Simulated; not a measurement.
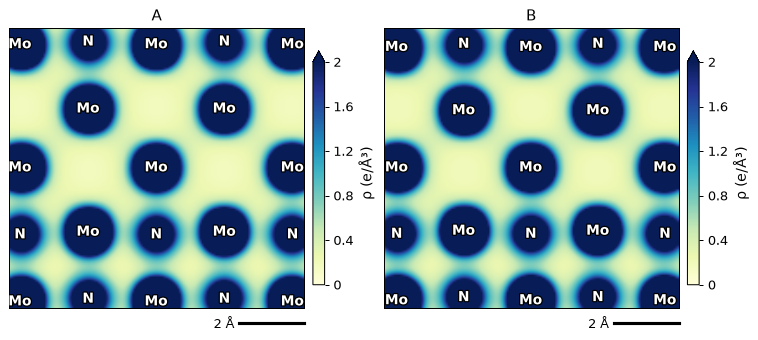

Mo2N. The valence charge density (pseudo) of two cells that differ in size, on the (010) plane of each (indices in the axes of the calculation cell), at one length scale and on one colour scale: A has 11.8 Å³ an atom and B 11.2.

Space group I4₁/amd; computed without spin polarisation.

Level of theory: DFT PBEsol, scalar-relativistic, plane waves, PAW.

The density is the valence pseudo-density of a PAW calculation; it isn't the true density close to the nuclei.

The larger cell:

```cif
data_structure
_symmetry_space_group_name_H-M 'P 1'
_symmetry_Int_Tables_number 1
_cell_length_a 4.2135
_cell_length_b 4.2135
_cell_length_c 7.9548
_cell_angle_alpha 90.000
_cell_angle_beta 90.000
_cell_angle_gamma 90.000
_cell_volume 141.22
loop_
_atom_site_label
_atom_site_type_symbol
_atom_site_fract_x
_atom_site_fract_y
_atom_site_fract_z
_atom_site_occupancy
Mo1 Mo 0.00000 0.00000 0.26055 1
Mo2 Mo 0.50000 0.00000 0.01055 1
Mo3 Mo 0.50000 0.00000 0.48945 1
Mo4 Mo 0.50000 0.50000 0.23945 1
Mo5 Mo 0.50000 0.50000 0.76055 1
Mo6 Mo 0.00000 0.50000 0.51055 1
Mo7 Mo 0.00000 0.50000 0.98945 1
Mo8 Mo 0.00000 0.00000 0.73945 1
N1 N 0.00000 0.00000 0.00000 1
N2 N 0.00000 0.50000 0.25000 1
N3 N 0.50000 0.50000 0.50000 1
N4 N 0.50000 0.00000 0.75000 1
```

The smaller cell: a = 4.150 Å, b = 4.150 Å, c = 7.836 Å, α = 90.00°, β = 90.00°, γ = 90.00°.

What does the compression do to the bonding and the properties?

From the larger cell to the smaller, Mo–Mo goes from 2.78 to 2.73 Å, and the density at its midpoint from 0.37 to 0.4 e/Å³; Mo–N goes from 2.07 to 2.05 Å; the pressure goes from 0.0 to 16 GPa.

Wall-clock times with 12 atoms in the input: PBEsol single point, 54 s; PBEsol relaxation, 3.1 min. They ran on one thread of Arm Neoverse V1. Launch command: `dft run input.yaml --threads 1 --pin off --max-ram 2560MiB --backend cpu --events-out ev --progress --plain --runs-dir out`. Each time covers all that its run computed. The hosts were shared, so the times are rough. The program was a development build.
